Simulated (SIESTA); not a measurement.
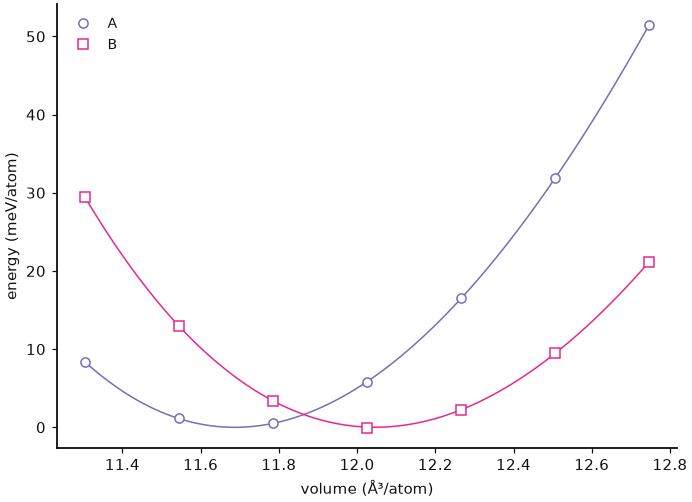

The figure compares two calculations of the energy against volume, each curve from its own zero. The first is for MnO₂, space group P6_3/mmc (No. 194).

The cell holds 6 atoms.

Method: DFT in numerical atomic orbitals with pseudopotentials, collinear spins; energies at scaled volumes of the given cell, shape and fractions fixed, counted from the fit's minimum, third-order Birch-Murnaghan fit (SIESTA 5.4.2). Level: LDA, collinear spin.

k mesh 8×8×2; occupations Fermi–Dirac; smearing width 0.05 eV; potentials PseudoDojo 0.4 standard, converted to PSML, two zetas on semicore shells; program settings basis DZP, mesh cutoff 800 Ry.

In the second, the level changes from LDA to PBEsol. The second calculation uses k mesh 11×11×3.

> Which of A and B is the second calculation, and what did the change do?

B. The equilibrium volume rises from 11.69 to 12.05 Å³/atom (+3.1 %) and the bulk modulus falls from 201 to 184 GPa (−8.5 %).

For both, limits of the calculation: mulliken charges mean little with such far-reaching orbitals; short basis over semicore shells; the atomic fractions, and in a volume scan the shape, are frozen while scaling, which makes layered, chain and framework solids too stiff.

V0 and the bulk modulus come from third-order Birch–Murnaghan fits.

Wall times with 6 atoms in the input: PBEsol single point (7 runs), 2.5 to 3 min each; LDA single point (7 runs), 2.5 to 3.7 min each; PBEsol equation of state, 19 min; LDA equation of state, 22 min. They ran on one thread of AMD EPYC 7R43 (Zen 3) or Arm Neoverse V1. Each time covers all that its run computed. The hosts were shared, so the times are rough.
